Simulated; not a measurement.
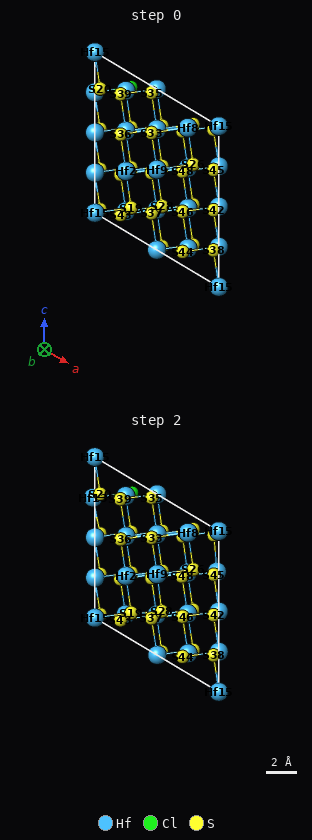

The structure of a defect cell of composition Hf16S31Cl before (top) and after (bottom) a relaxation, at one scale.

A ball-and-stick model of the cell of the calculation, seen along the b axis.

Case: Cl on a S site (d), charge +0, atoms relaxed at the host's cell.

The calculation used DFT PBE+D3(BJ), scalar-relativistic, plane waves, PAW. Set-up: plane-wave cutoff 420 eV; k-point mesh 2 × 2 × 2; occupations gaussian; smearing width 0.01 eV; mesh shifted by (0.5, 0.5, 0.5); collinear spin; atoms relaxed in a fixed cell; force threshold 0.025 eV/Å; at most 45 steps.

### Describe what moved and what it gained.

The run was cut off at its time limit before it had confirmed the relaxation, so the last structure need not be the relaxed one. The energy falls by 0.363 eV per cell of the calculation in 2 geometry steps. Largest force component: 1.5 eV/Å at the start, 0.42 eV/Å at the end. The atom that moves furthest is a Hf atom (0.13 Å roughly along [−3 −1 −2]). Largest moves by element: Hf 0.13 Å, Cl 0.09 Å, S 0.04 Å. The cell doesn't change. Near-neighbour distances that change, for instance: Cl–Hf 2.541 → 2.721 Å, Hf–S 2.541 → 2.448 Å, Hf–S 2.541 → 2.577 Å, Hf–S 2.541 → 2.515 Å. Among the angles between lasting bonds that change: Hf–S–Hf 90.4° → 97.4°, S–Hf–S 180.0° → 173.5°, Cl–Hf–S 90.4° → 86.4°. The run took 18 min on 4 threads of Arm Neoverse V2, with other jobs on the host, peak memory 7 GiB.
